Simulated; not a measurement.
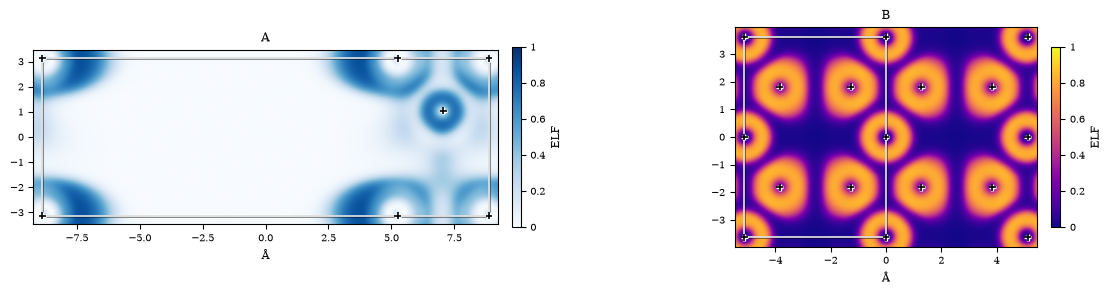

The electron localisation function of 2 systems, each on a plane through atoms (crosses mark nuclei in the plane).

Level of theory: Kohn-Sham DFT of a periodic cell, r2SCAN, built-in PAW.

System 1: ZrO₂, the (011) plane of the conventional cell. Space group Fm-3m; a cell that goes back to a database of computed crystals (as listed there, or changed since), not necessarily the ambient phase; computed pressure about −5 GPa in this cell.

System 2: Te₂Mo, the (110) plane of the conventional cell. Space group P-6m2; a cell that goes back to a database of computed crystals (as listed there, or changed since), not necessarily the ambient phase; not relaxed (largest force 0.5 eV/Å).

Q: Match each panel to its system.

A: Panel A is system 2, Te₂Mo: the plane holds Te and Mo. Te–Mo (2.76 Å): the ELF peaks at about 0.65 in the valence shell of Te, 1.2 Å from its nucleus, and is about 0.60 at the midpoint. Panel B is system 1, ZrO₂: the plane holds Zr and O. Zr–O (2.22 Å): the ELF peaks at about 0.85 in the valence shell of O, 0.6 Å from its nucleus, and drops to about 0.15 between the two atoms; no localised pair shows between them.

Of two timed runs behind this (r2SCAN single point; inputs of 3 atoms), the shorter needed 2.4 s of wall time and the longer 17 s, on one thread of Intel Xeon at 2.3 GHz. Launch command: `dft run input.yaml --threads 1 --pin off --max-ram 3584MiB --backend cpu --events-out ev --progress --plain --runs-dir out`. The hosts were shared, and the program was a development build.
